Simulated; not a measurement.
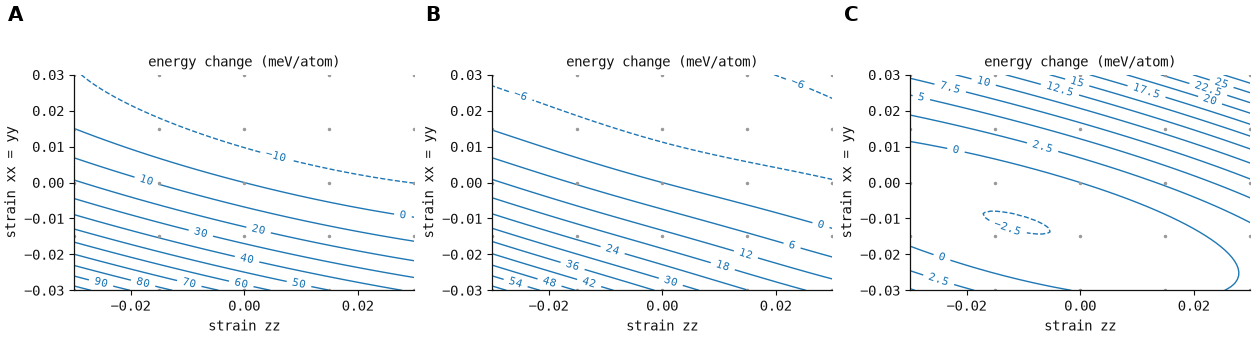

Each panel shows the map of the energy change over strain zz and strain xx = yy for one of these solids: Ca, Fm-3m (No. 225), 43.6 Å³/atom; In, I4/mmm (No. 139), 26.2 Å³/atom; PbO, P4/nmm (No. 129), 19.8 Å³/atom.

Calculation: biaxial strain in the xy plane and strain along z of a crystal, fractional coordinates fixed, by plane-wave density functional theory with PAW datasets, free energies less that of the undisturbed cell, pressure positive in compression. Level: PBE, no spin polarisation.

Question: Which panel belongs to which solid?

Answer: A is PbO (energy change from −17 meV/atom to 105 meV/atom); B is In (energy change from −8.26 meV/atom to 62.73 meV/atom); C is Ca (energy change from −2.36 meV/atom to 29.83 meV/atom).

For Ca, limits of the calculation: reference crystal is not relaxed.

For In, limits of the calculation: reference crystal is not relaxed.

For PbO, limits of the calculation: reference crystal is not relaxed.

Run times: 74 of the runs behind this (PBE single point) needed 2.2 to 11 s of wall time each (median 7 s), on one thread of Arm Neoverse V1 or Arm Neoverse V2. The hosts were shared with other jobs. The program was a development build.
